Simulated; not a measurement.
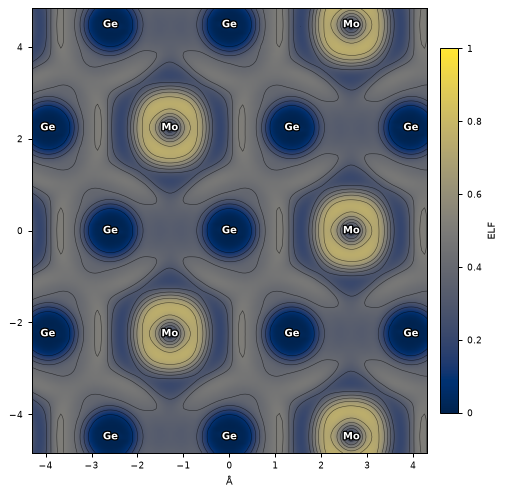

Ge₂Mo. ELF on the (11̄0) plane of the conventional cell.

Space group I4/mmm; a cell that goes back to a database of computed crystals (as listed there, or changed since), not necessarily the ambient phase; computed pressure about 22 GPa in this cell; computed without spin polarisation.

Computed with DFT LDA, scalar-relativistic, plane waves, PAW.

In a PAW calculation such maps are meaningful between the atoms, not at the nuclei.

```yaml
crystal:
  lattice:
    - [3.17145, 0.00000, 0.00000]
    - [0.00000, 3.17145, 0.00000]
    - [0.00000, 0.00000, 7.90287]
  atoms:
    - { symbol: Ge, position: [0.00000, 0.00000, 0.66378] }
    - { symbol: Ge, position: [0.50000, 0.50000, 0.16378] }
    - { symbol: Ge, position: [0.00000, 0.00000, 0.33622] }
    - { symbol: Ge, position: [0.50000, 0.50000, 0.83622] }
    - { symbol: Mo, position: [0.00000, 0.00000, 0.00000] }
    - { symbol: Mo, position: [0.50000, 0.50000, 0.50000] }
```

**Read the bonding off the picture.**

- Atoms in the plane: Ge and Mo.
- Ge–Ge (2.59 Å): the ELF is about 0.35 at the midpoint.
- Ge–Mo (2.59 Å): the ELF is about 0.40 at the midpoint.
- Ge–Mo (2.66 Å): the ELF is about 0.35 at the midpoint.
- The features right at Mo lie inside the PAW spheres, where the map follows smoothed inner orbitals and isn't to be read closely.

**Does the calculation give a band gap?**

It is gapless in this calculation (a metal or semimetal).

Run time: the LDA cell relaxation behind this (3 atoms in its input) needed 7 min on one thread of Arm Neoverse N1. Launch command: `dft run input.yaml --threads 1 --pin off --max-ram 1228MiB --backend cpu --events-out ev --progress --plain --runs-dir out`. The host was shared, and the program was a development build.
